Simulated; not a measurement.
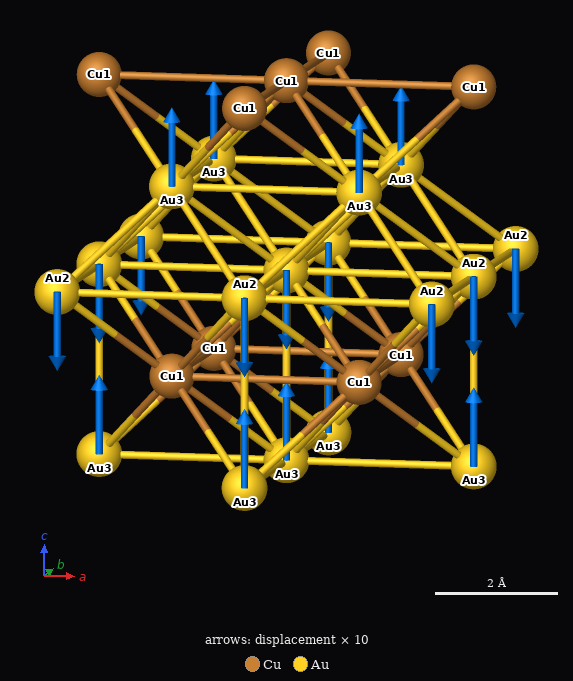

A relaxation of solid CuAu2 (set up in I4/mmm). The starting structure is drawn; blue arrows show the displacements (the part carried along by the change of the cell is left out), magnified 10 times.

Style: ball-and-stick. Shown: the atoms within 5.0 Å of the atom that moves most (axes of the conventional cell (2 times the calculation's cell)), slightly off an axis. Lengths and directions refer to the drawn axes.

Case: 1 of 3 Au sites taken by Cu, cell and atoms relaxed.

Computed with an electronic-structure code, DFT PBE, scalar-relativistic, plane waves, PAW.

The input:
```yaml
crystal:
  lattice:
    - [0.0, 0.0, 3.1626522458]
    - [0.0, 3.1626522458, 0.0]
    - [-4.7439783687, -1.5813261229, -1.5813261229]
  atoms:
    - { symbol: Cu, position: [0.3333333333, 0.3333333333, 0.6666666667] }
    - { symbol: Au, position: [0.0, 0.0, 0.0] }
    - { symbol: Au, position: [0.6666666667, 0.6666666667, 0.3333333333] }
basis:
  ecutwfc: 420
kpoints:
  mp_grid: { grid: [14, 14, 14] }
hamiltonian:
  xc: pbe
scf:
  occupations: { method: gaussian, width: 0.1 }
output:
  forces: true
  stress: true
  eigenvalues: true
relax:
  adjacent_minimum: "off"
  f_tol: 0.015
  max_steps: 60
  cell: { stress_tol: 0.15 }
```

Run as
```bash
dft run input.yaml --threads 1 --pin off --max-ram 2560MiB --backend cpu --events-out ev --progress --plain --runs-dir out
```

Atoms of which element are displaced furthest, and by how much?

Gold: up to 0.13 Å, against 0.00 Å for copper.

What happened in the run?

The largest moves relative to the cell, 0.13 Å, are those of Au2 and Au3. Au2 goes along −c. Cu stays in place. The drawn cell changes as follows: a = b 3.163 → 2.912 Å (−7.9 %), c 9.488 → 11.325 Å (+19.4 %); the volume changes by +1.2 %. Some distances before and after: Au2–Au3 3.163 → 3.511 Å, Au2–Au2 3.163 → 2.912 Å, Cu1–Cu1 3.163 → 2.912 Å, Au2–Au3 (another image) 2.739 → 2.978 Å. The space group stays I4/mmm (No. 139). The energy falls by 74.0 meV per atom in 12 accepted moves (15 points after the start). Largest force component: 1.5 eV/Å at the start, 0.00038 eV/Å at the end. The pressure goes from 3.98 to −0.07 GPa. The line search rejected the trial step at point 9 of the run, counted from 0. At 2 points the geometry stayed and the basis and grid were re-selected for the new cell (energy shift of 3.4 meV per atom at most each time).

Time and hardware: the PBE cell relaxation behind this (3 atoms in its input) took 5.9 min on one thread of AMD EPYC 7R43 (Zen 3), with a peak memory of 0.64 GiB. The host was shared, and the program was a development build.
